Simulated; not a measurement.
**Ti: geometry relaxation (part 2 of 2)**

Ti (P6/mmm, 3 atoms in the cell); DFT, PBE, plane waves, PAW, spin-polarised; cutoff 420 eV, 12×12×14 k-mesh, Gaussian smearing of 0.1 eV, collinear spins. The structure derives from a Materials Project entry. Some settings of this run were made unusual or wrong on purpose.

Geometry of the input (Å; fractional positions):
```
4.5674  0.0000  0.0000
-2.2837  3.9555  0.0000
0.0000  0.0000  2.8262
Ti 0.0000  0.0000  0.0000
Ti 0.3333  0.6667  0.5000
Ti 0.6667  0.3333  0.5000
```

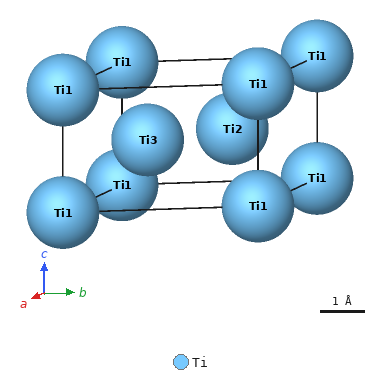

*The geometry at step 1 of the log (spheres-only view of the cell of the calculation, seen slightly off an axis; atoms are numbered from 1 in the order of the input).*

**Output, continued**
```
relax step   2: F+E_penalty+E_count = -7499.02287252 eV  Δ(F+E_penalty+E_count) = -1.850e-4 eV  max|allowed force component| = 4.934e-17 eV/Å  Δτ_max = 0.0000 Å  P = -0.688 GPa  Ω = 51.755 Å³  energy of the carried Pulay correction = -7.227e-5 eV  (11 SCF iters, dr2 threshold 3.00e-7 eV, accepted)
Crystal: 3 atoms, lattice volume = 51.439 Å³
iter 1 solved again at ethr=6.32e-7 eV; its pass at ethr=3.10e-3 eV (dr2=2.27e-4 eV) is discarded
SCF iter   1: F=—  HF=-7499.020083 eV  |F-HF|=—  |Δ(HF+E_count)|=         —  Δρ=2.79e-3 (↑2.79e-3 ↓2.43e-3)  dr2=2.51e-4  dr2_m=3.17e-3  M=0.070 μB ∫|m|=0.070 μB  β_m=0.65  ethr=6.32e-7  ⟨swp⟩=2.1  Hψ=59410  notcnv=0
preconditioner: auto → none  [metal: Δε(μ)=0.003 eV  Ē_g=12.404 eV  σ=0.100 eV  W_gap=0.02  n_scr=6 (ndim 8)  ℏωp=17.9 eV  f_vac=0.000  D(μ)=2.67/eV (n_scr^D=26)]
SCF iter   2: F=—  HF=-7499.022603 eV  |F-HF|=—  |Δ(HF+E_count)|=   2.52e-3  Δρ=1.54e-3 (↑1.37e-3 ↓1.54e-3)  dr2=6.33e-5  dr2_m=9.87e-4  M=0.032 μB ∫|m|=0.032 μB  β_m=0.65  ethr=6.32e-7  ⟨swp⟩=2.0  Hψ=19477  notcnv=0
SCF iter   3: F=—  HF=-7499.023609 eV  |F-HF|=—  |Δ(HF+E_count)|=         —  Δρ=5.00e-4 (↑5.00e-4 ↓3.91e-4)  dr2=1.76e-5  dr2_m=8.73e-5  M=0.007 μB ∫|m|=0.009 μB  β_m=0.65  ethr=1.76e-7  ⟨swp⟩=2.4  Hψ=19573  notcnv=0
Mixer restart at iter 3: flushing history
SCF iter   4: F=—  HF=-7499.023611 eV  |F-HF|=—  |Δ(HF+E_count)|=   1.85e-6  Δρ=2.45e-4 (↑1.56e-4 ↓2.45e-4)  dr2=9.57e-6  dr2_m=1.80e-5  M=0.004 μB ∫|m|=0.007 μB  β_m=0.78  ethr=4.88e-8  ⟨swp⟩=2.0  Hψ=19340  notcnv=0
SCF iter   5: F=—  HF=-7499.023629 eV  |F-HF|=—  |Δ(HF+E_count)|=   1.85e-5  Δρ=9.64e-5 (↑9.64e-5 ↓6.11e-5)  dr2=2.86e-6  dr2_m=2.24e-6  M=0.002 μB ∫|m|=0.005 μB  β_m=0.80  ethr=2.66e-8  ⟨swp⟩=2.0  Hψ=19192  notcnv=0
SCF iter   6: F=—  HF=-7499.023633 eV  |F-HF|=—  |Δ(HF+E_count)|=   3.26e-6  Δρ=3.99e-5 (↑1.41e-5 ↓3.99e-5)  dr2=9.29e-7  dr2_m=2.82e-7  M=0.001 μB ∫|m|=0.003 μB  β_m=0.76  ethr=7.94e-9  ⟨swp⟩=2.4  Hψ=19206  notcnv=0
SCF iter   7: F=—  HF=-7499.023633 eV  |F-HF|=—  |Δ(HF+E_count)|=   6.37e-7  Δρ=2.20e-5 (↑2.20e-5 ↓1.93e-5)  dr2=1.38e-7  dr2_m=1.73e-7  M=0.000 μB ∫|m|=0.003 μB  β_m=0.88  ethr=2.58e-9  ⟨swp⟩=2.4  Hψ=19522  notcnv=0
SCF iter   8: F=—  HF=-7499.023634 eV  |F-HF|=—  |Δ(HF+E_count)|=   4.69e-7  Δρ=7.18e-6 (↑6.26e-6 ↓7.18e-6)  dr2=3.23e-8  dr2_m=1.49e-8  M=-0.000 μB ∫|m|=0.001 μB  β_m=0.94  ethr=3.84e-10  ⟨swp⟩=2.0  Hψ=19609  notcnv=0
iter 9 did not close the SCF: its close was put off for a magnetic moment that had not settled (scf_convergence_deferred on its scf_iter line)
SCF iter   9: F=-7499.023634 eV  HF=-7499.023634 eV  |F-HF|=4.67e-8  |Δ(HF+E_count)|=   1.27e-7  Δρ=5.23e-6 (↑5.23e-6 ↓3.99e-6)  dr2=5.74e-8  dr2_m=1.31e-9  M=0.000 μB ∫|m|=0.000 μB  β_m=0.88  ethr=8.98e-11  ⟨swp⟩=1.8  Hψ=33802  notcnv=0
iter 10 did not close the SCF: its close was put off for a magnetic moment that had not settled (scf_convergence_deferred on its scf_iter line)
SCF iter  10: F=-7499.023634 eV  HF=-7499.023634 eV  |F-HF|=1.68e-8  |Δ(HF+E_count)|=   5.50e-9  Δρ=2.81e-6 (↑2.81e-6 ↓1.96e-6)  dr2=1.89e-8  dr2_m=2.07e-10  M=0.000 μB ∫|m|=0.000 μB  β_m=0.94  ethr=8.98e-11  ⟨swp⟩=1.3  Hψ=30562  notcnv=0
SCF iter  11: F=-7499.023634 eV  HF=-7499.023634 eV  |F-HF|=4.93e-9  |Δ(HF+E_count)|=   1.06e-9  Δρ=1.29e-6 (↑1.06e-6 ↓1.29e-6)  dr2=5.48e-9  dr2_m=1.78e-11  M=0.000 μB ∫|m|=0.000 μB  ethr=5.25e-11  ⟨swp⟩=1.0  Hψ=29185  notcnv=0
the starting moments were not kept: the SCF closed with an absolute magnetisation of 3.8e-5 μB, where they sum to 40 μB in size (3 sites). That is at most 0.1 of that sum. Measured as dr2_m measures the in/out step, that magnetisation stands 2.2e-10 eV from none, at or under the dr2_threshold of 3.0e-7 eV: it is no larger than a step whose dr2_m would equal this threshold.
SCF 3 converged in 11 iterations: F = -7499.023634 eV  dr2 = 5.48e-9
relax step   3: F+E_penalty+E_count = -7499.02363391 eV  Δ(F+E_penalty+E_count) = -7.614e-4 eV  max|allowed force component| = 1.480e-16 eV/Å  Δτ_max = 0.0000 Å  P = -0.005 GPa  Ω = 51.439 Å³  energy of the carried Pulay correction = -3.987e-5 eV  (11 SCF iters, dr2 threshold 3.00e-7 eV, accepted)
Initial wavefunctions: pseudopotential atomic-orbital guess (no wavefunctions were taken with the density)
iter 1 solved again at ethr=9.63e-9 eV; its pass at ethr=3.10e-3 eV (dr2=3.47e-6 eV) is discarded
SCF iter   1: F=—  HF=-7499.023655 eV  |F-HF|=—  |Δ(HF+E_count)|=         —  Δρ=5.78e-5 (↑5.78e-5 ↓5.78e-5)  dr2=1.45e-7  dr2_m=4.09e-11  M=0.000 μB ∫|m|=0.000 μB  β_m=0.65  ethr=9.63e-9  ⟨swp⟩=3.0  Hψ=98884  notcnv=0
preconditioner: auto → none  [metal: Δε(μ)=0.009 eV  Ē_g=12.404 eV  σ=0.100 eV  W_gap=0.05  n_scr=6 (ndim 8)  ℏωp=17.9 eV  f_vac=0.000  D(μ)=2.68/eV (n_scr^D=26)]
SCF iter   2: F=—  HF=-7499.023669 eV  |F-HF|=—  |Δ(HF+E_count)|=   1.42e-5  Δρ=2.02e-5 (↑2.02e-5 ↓2.02e-5)  dr2=1.79e-8  dr2_m=2.12e-11  M=0.000 μB ∫|m|=0.000 μB  β_m=0.64  ethr=4.01e-10  ⟨swp⟩=1.0  Hψ=13984  notcnv=0
SCF iter   3: F=—  HF=-7499.023671 eV  |F-HF|=—  |Δ(HF+E_count)|=   1.98e-6  Δρ=5.33e-7 (↑4.78e-7 ↓5.33e-7)  dr2=3.33e-10  dr2_m=9.03e-12  M=-0.000 μB ∫|m|=0.000 μB  β_m=0.55  ethr=4.96e-11  ⟨swp⟩=1.0  Hψ=13984  notcnv=0
SCF iter   4: F=—  HF=-7499.023671 eV  |F-HF|=—  |Δ(HF+E_count)|=   6.04e-8  Δρ=1.92e-7 (↑1.84e-7 ↓1.92e-7)  dr2=3.44e-11  dr2_m=8.36e-12  M=-0.000 μB ∫|m|=0.000 μB  β_m=0.78  ethr=1.00e-12  ⟨swp⟩=2.9  Hψ=19089  notcnv=0
SCF iter   5: F=—  HF=-7499.023671 eV  |F-HF|=—  |Δ(HF+E_count)|=  2.59e-10  Δρ=1.41e-7 (↑4.22e-8 ↓1.41e-7)  dr2=1.91e-11  dr2_m=2.33e-12  M=-0.000 μB ∫|m|=0.000 μB  β_m=0.71  ethr=1.00e-12  ⟨swp⟩=1.0  Hψ=13984  notcnv=0
SCF iter   6: F=-7499.023671 eV  HF=-7499.023671 eV  |F-HF|=1.82e-12  |Δ(HF+E_count)|=  2.82e-11  Δρ=4.55e-8 (↑4.55e-8 ↓3.05e-8)  dr2=1.96e-12  dr2_m=2.38e-13  M=-0.000 μB ∫|m|=0.000 μB  ethr=1.00e-12  ⟨swp⟩=3.2  Hψ=40571  notcnv=0
the starting moments were not kept: the SCF closed with an absolute magnetisation of 7.0e-6 μB, where they sum to 40 μB in size (3 sites). That is at most 0.1 of that sum. Measured as dr2_m measures the in/out step, that magnetisation stands 7.1e-12 eV from none, at or under the dr2_threshold of 3.0e-11 eV: it is no larger than a step whose dr2_m would equal this threshold.
SCF 4 converged in 6 iterations: F = -7499.023671 eV  dr2 = 1.96e-12
relax step   4: F+E_penalty+E_count = -7499.02367078 eV  Δ(F+E_penalty+E_count) = -3.687e-5 eV  max|allowed force component| = 2.220e-16 eV/Å  Δτ_max = 0.0000 Å  P = -0.007 GPa  Ω = 51.439 Å³  stress off target by 3.80e-2 GPa  SCF on the basis re-selected at this cell (its energy is not comparable with the rows above)  (6 SCF iters)
basis re-selected at this cell: Δ(F+E_penalty+E_count) = -3.687e-5 eV, ΔP = -0.001 GPa vs the last step (what re-selecting the basis moved, of the pressure what is left beyond the Pulay correction that the steps carried, after the strain that the cell walked since its last selection, with what the two solves' SCF thresholds leave and, on support functions, any second-order correction that the steps lacked; it is no measure of the basis error at this ecutwfc). This SCF's stress stands 3.80e-2 GPa from its target on what of the cell is left free (relax.cell.stress_tol is 5.00e-2 GPa) and its largest allowed force component is 2.22e-16 eV/Å (relax.f_tol is 5.00e-3 eV/Å): within both
SCF converged after 6 iterations
Magnetization: -0.0000 μB (18.0000 up, 18.0000 down)
Absolute magnetization: 0.0000 μB (∫|ρ↑−ρ↓|, with the PAW one-centre terms)
Spin contamination: 0.0000 ħ² per cell (⟨S²⟩ above its minimum at these occupations)
Per-site moments (μB) at R_I (Å): [(2.4647371688988134e-6, 1.1682711019187382), (-1.5277069613830158e-6, 1.0906483621246852), (-1.5277069614514522e-6, 1.0906483621246852)]
Free energy (F): -7499.023671 eV
Harris-Foulkes:  -7499.023671 eV  (|F-HF|=1.82e-12)
Internal energy: -7499.010259 eV  (E = F + TS)
E sigma→0 (E₀):  -7499.016965 eV
Entropy (-TS):   -0.013412 eV (-4.471 meV/atom)
Fermi energy:    13.464184 eV
--- Per-component energies (eV) ---
  E_band       = -466.328787
  E_kinetic    = 817.946619
  E_local      = -2426.921723  (includes V_loc(G=0)·N_el)
  E_nonlocal   = 24.467120
  E_hartree    = 998.724033
  E_xc         = -292.673189
  E_vxc        = -366.186803  (∫ρ·V_xc dr)
  E_paw        = -3143.018854  (= ΣΔE_a)
  E_vpaw       = -513.082491  (= ΣTr[D̂ρ^β])
  E_aug_tail   = 0.000368  (compensation charges beyond the density's cutoff)
  E_ewald      = -3477.534632
  E_smearing   = -0.013412  (= −TS)
  E_closure    = 0.000000  (closes the sum)
  Σ components = -7499.023671   (vs F -7499.023671, Δ=0.00e0)
--- Forces (eV/Å), atoms counted from 1 ---
  atom   1  Ti     0.00000000     0.00000000     0.00000000
  atom   2  Ti     0.00000000     0.00000000     0.00000000
  atom   3  Ti     0.00000000    -0.00000000     0.00000000
  max |Σ_I F_I| component: 9.25e-17 eV/Å
--- Stress (GPa, compression-positive) ---
        0.009172       0.000000       0.000000
        0.000000       0.009172       0.000000
        0.000000       0.000000      -0.038017
  P = ⅓ Tr σ = -0.0066 GPa (-0.066 kbar)
--- Band table (eV; the first three rows and the last of 304) ---
  k-point 0 ↑: bands = ["-43.3855", "-43.1208", "-42.9567", "-19.7125", "-19.7125", "-19.6017", "-19.6017", "-19.3276", "-19.1265", "-19.0442", "-19.0115", "-19.0115", "7.3868", "11.5280", "12.7562", "12.7562", "12.8485", "12.8485", "13.4442", "14.1466", "14.7577", "14.7577", "15.2787", "15.2787", "15.3815", "15.3815", "17.2039", "17.2039", "21.1995", "21.1995", "21.3804", "21.3804", "22.6088", "22.8673", "26.0847", "30.9079", "31.6171", "31.6171", "32.7603", "32.8830", "32.8830", "36.9026", "36.9026", "36.9751", "36.9751", "39.0034"]
  k-point 1 ↑: bands = ["-43.3822", "-43.1186", "-42.9541", "-19.7078", "-19.7078", "-19.5987", "-19.5987", "-19.3484", "-19.1518", "-19.0653", "-19.0118", "-19.0118", "7.5027", "11.6184", "12.6804", "12.6804", "12.7930", "12.7930", "13.5961", "14.2446", "14.7167", "14.7167", "15.2610", "15.2610", "15.4669", "15.4669", "17.1523", "17.1523", "21.2825", "21.2825", "21.4858", "21.4858", "22.6184", "22.8640", "25.4552", "31.0006", "31.4894", "31.4894", "32.3031", "32.3031", "33.5399", "36.7595", "36.7595", "37.6884", "37.6884", "38.5494"]
  k-point 2 ↑: bands = ["-43.3729", "-43.1126", "-42.9468", "-19.6943", "-19.6943", "-19.5902", "-19.5902", "-19.4065", "-19.2224", "-19.1242", "-19.0128", "-19.0128", "7.8411", "11.8617", "12.4718", "12.4718", "12.6417", "12.6417", "14.0396", "14.5359", "14.6574", "14.6574", "15.1966", "15.1966", "15.6549", "15.6549", "17.0377", "17.0377", "21.5119", "21.5119", "21.7763", "21.7763", "22.6511", "22.8465", "24.1057", "31.0267", "31.0267", "31.1535", "31.1535", "31.2782", "35.2606", "36.4669", "36.8468", "36.8468", "37.5375", "38.9364"]
  k-point 151 ↓: bands = ["-43.3176", "-42.9914", "-42.9914", "-19.8577", "-19.7118", "-19.7118", "-19.4781", "-19.4477", "-19.4477", "-19.2834", "-19.2834", "-18.9479", "10.8420", "12.0437", "12.0437", "12.3585", "12.3585", "12.5157", "14.1245", "14.1245", "14.2496", "14.2496", "15.5909", "16.2306", "16.7403", "17.3299", "17.4452", "17.4452", "18.9535", "18.9535", "21.4801", "21.4801", "21.9000", "26.9236", "27.3850", "27.3850", "27.4588", "28.4609", "28.4609", "33.4396", "33.4396", "34.8357", "35.4113", "35.4113", "36.4117", "37.2540"]
--- Relaxed structure (3 steps of the walk, 3 accepted, 1 SCFs on fresh bases) ---
  F+E_penalty+E_count = -7499.02367078 eV   max|allowed force component| = 2.220e-16 eV/Å   (the final SCF, on the basis selected at the relaxed cell)
  cell:  # Å, volume = 51.4391 Å³
    - [4.579535457919357, 0.0, 0.0]
    - [-2.2897677289596783, 3.965994044089765, 0.0]
    - [0.0, 0.0, 2.83217236828785]
  atoms:
    - { symbol: Ti, position: [-1.126658564741392e-35, -1.0820085332981312e-35, 0.0] }
    - { symbol: Ti, position: [0.33333333333333326, 0.6666666666666665, 0.5] }
    - { symbol: Ti, position: [0.6666666666666666, 0.33333333333333326, 0.5] }
```

**Trajectory as extended XYZ (Å, eV, eV/Å), 4 frames, from step=1 to step=4**
```
3
Lattice="4.5674 0.0000 0.0000 -2.2837 3.9555 0.0000 0.0000 0.0000 2.8262" Properties=species:S:1:pos:R:3:forces:R:3 step=1 energy=-7499.02269 pressure_GPa=0.83
Ti    0.0000    0.0000    0.0000    0.0000   0.0000   0.0000
Ti    0.0000    2.6370    1.4131    0.0000   0.0000   0.0000
Ti    2.2837    1.3185    1.4131    0.0000   0.0000   0.0000
3
Lattice="4.5871 0.0000 0.0000 -2.2936 3.9726 0.0000 0.0000 0.0000 2.8401" Properties=species:S:1:pos:R:3:forces:R:3 step=2 energy=-7499.02287 pressure_GPa=-0.69
Ti    0.0000    0.0000    0.0000    0.0000   0.0000   0.0000
Ti    0.0000    2.6484    1.4201    0.0000   0.0000   0.0000
Ti    2.2936    1.3242    1.4201    0.0000   0.0000   0.0000
3
Lattice="4.5795 0.0000 0.0000 -2.2898 3.9660 0.0000 0.0000 0.0000 2.8322" Properties=species:S:1:pos:R:3:forces:R:3 step=3 energy=-7499.02363 pressure_GPa=-0.01
Ti    0.0000    0.0000    0.0000    0.0000   0.0000   0.0000
Ti    0.0000    2.6440    1.4161    0.0000   0.0000   0.0000
Ti    2.2898    1.3220    1.4161    0.0000   0.0000   0.0000
3
Lattice="4.5795 0.0000 0.0000 -2.2898 3.9660 0.0000 0.0000 0.0000 2.8322" Properties=species:S:1:pos:R:3:forces:R:3 step=4 energy=-7499.02367 pressure_GPa=-0.01
Ti    0.0000    0.0000    0.0000    0.0000   0.0000   0.0000
Ti    0.0000    2.6440    1.4161    0.0000   0.0000   0.0000
Ti    2.2898    1.3220    1.4161    0.0000   0.0000   0.0000
```

**Outcome**

- outcome: converged
- space group (tolerance 0.01 Å): P6/mmm (191)
- electrons treated: 36
- free energy: −7499.0237 eV
- Fermi energy: 13.464 eV
- gap on the k-point mesh: none (metallic)
- net moment of the cell: 0.00 μB
- integrated absolute moment: 0.00 μB
- pressure: −0.01 GPa
- final volume: 51.44 Å³
- largest force (length of the vector) at the end: under 0.001 eV/Å
- final cell: a = 4.580 Å, b = 4.580 Å, c = 2.832 Å, α = 90.00°, β = 90.00°, γ = 120.00°
- hardware: 4 threads of AMD EPYC (Zen 5), 32 GiB of memory available, shared host
- wall time: 17 s (CPU time 59 s)
- peak memory: 0.82 GiB

A setting was made wrong on purpose: a spin that needn't suit the system (`magnetization`). It hardly changed the energy here: the run converged to that of the sound run within 1 meV per atom. The program warns: starting moments were lost or changed.
